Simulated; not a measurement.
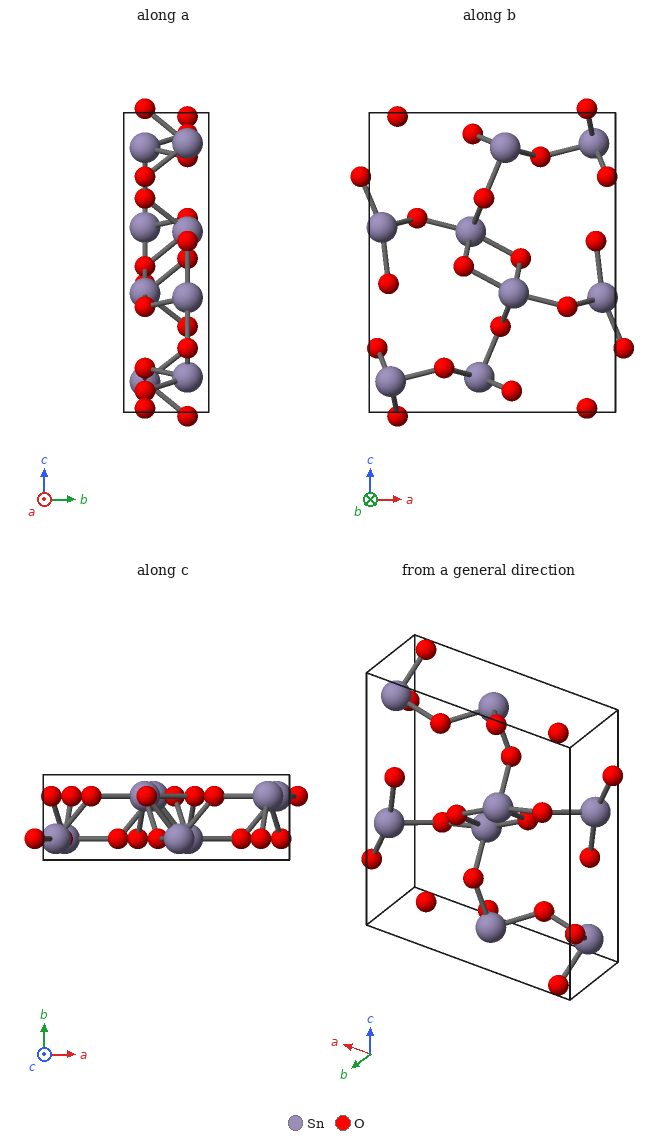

This ball-and-stick model is shown along the a axis, along the b axis, along the c axis and from a general direction. One conventional unit cell is framed, with atoms on its boundary repeated.

Unit-cell dimensions: a = 9.335 Å, b = 3.225 Å, c = 11.354 Å, α = 90.00°, β = 90.00°, γ = 90.00°.

Connected in the drawing: O–Sn up to 2.64 Å (cut-off distances).

Q: Read off the composition.

A: SnO₂. The cell holds 8 Sn, 16 O, counting shared atoms by their share.

Q: In how many dimensions do the bonds extend?

A: The bonds build a three-dimensional framework.

The starting point was a structure listed in the Materials Project. Earlier steps of the study may have refined or changed the cell and positions. The program was used for an electronic-structure calculation on it.

At this level of theory the cell isn't at rest (stretched, at -7 GPa), so its distances can differ from those at equilibrium, the more so the softer the solid.

The run behind this (24 atoms in its input) took 86 s (wall time) on one thread of Intel Xeon Platinum 8488C (Sapphire Rapids), with a peak memory of 1.6 GiB. The host was shared, so the time is rough. The program was a development build.
